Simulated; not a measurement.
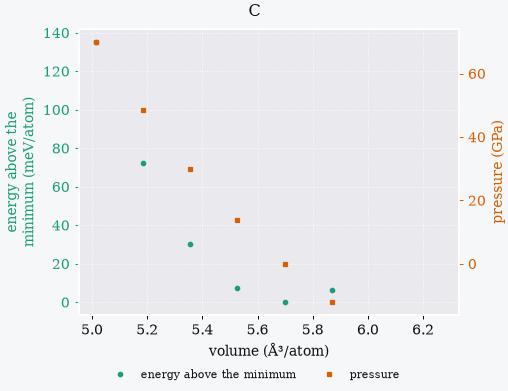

The figure shows the energy above the minimum and pressure against volume for C, space group R-3m (No. 166).

Cell as given: a = 14.564 Å, b = 14.564 Å, c = 14.564 Å, α = 9.93°, β = 9.93°, γ = 9.93°; 14 atoms.

Calculation: third-order Birch-Murnaghan fit to density functional energies at scaled volumes of the given relaxed cell, shape and atoms relaxed at each volume (as far as symmetry leaves them free); energies count from the fitted minimum; plane waves with PAW datasets, Γ-centred k mesh. Level: PBE, no spin polarisation.

wave cutoff 420 eV; k mesh 12×12×12; occupations Gaussian; smearing width 0.02 eV.

The points at volume 6.040 Å³/atom and 6.268 Å³/atom are left out of the plot. What values does the calculation give there?

| volume (Å³/atom) | energy above the minimum (meV/atom) | pressure (GPa) |
| --- | --- | --- |
| 6.040 | 25.3 | −23 |
| 6.268 | 66.2 | −35 |

Limits of the calculation: far from the equilibrium volume.

Wall time of the runs with 14 atoms in the input, where recorded: PBE fixed-volume relaxation (7 runs), 54 to 86 s each; PBE cell relaxation, 3 min. They ran on 4 threads of Intel Xeon at 2.5 GHz (Skylake/Cascade Lake). This isn't a like-for-like benchmark. The hosts were shared with other jobs. The program was a development build.
